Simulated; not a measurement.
```
CELL_PARAMETERS angstrom
3.02614 0.00000 0.00000
0.00000 3.02614 0.00000
0.00000 0.00000 3.02614
ATOMIC_POSITIONS crystal
Ga 0.00000 0.00000 0.00000
Ir 0.50000 0.50000 0.50000
```

Space group Pm-3m; computed without spin polarisation.

The calculation used DFT r2SCAN, scalar-relativistic, plane waves, PAW.

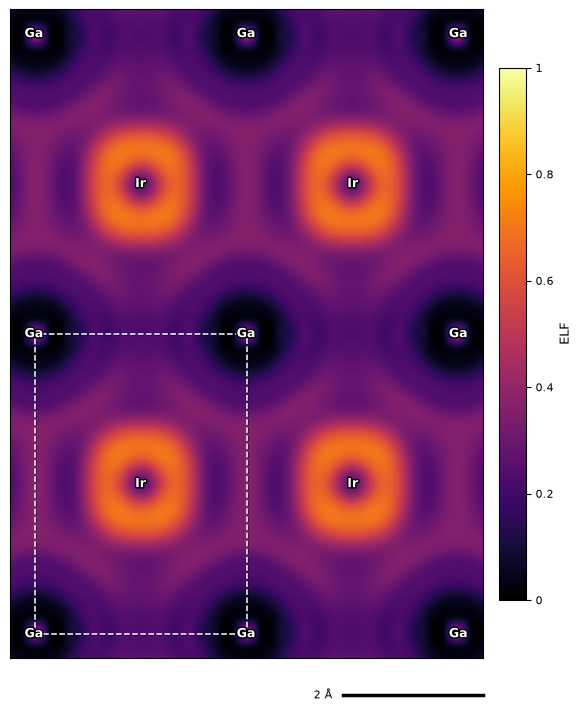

GaIr. Electron localisation function on the (101) plane of the conventional cell.

In a PAW calculation such maps are meaningful between the atoms, not at the nuclei.

Q: Interpret the plot.

A:
- The section cuts through Ga and Ir sites.
- Ga–Ir (2.62 Å): the ELF is about 0.35 at the midpoint.
- The features right at Ir lie inside the PAW spheres, where the map follows smoothed inner orbitals and isn't to be read closely.

Q: Metal or insulator at this level of theory?

A: It has no gap at the Fermi level in this calculation.

A run of the r2SCAN cell relaxation behind this (2 atoms in its input) took 44 s on one thread of Arm Neoverse V2, with a peak memory of 0.44 GiB. The host was shared, and the program was a development build.
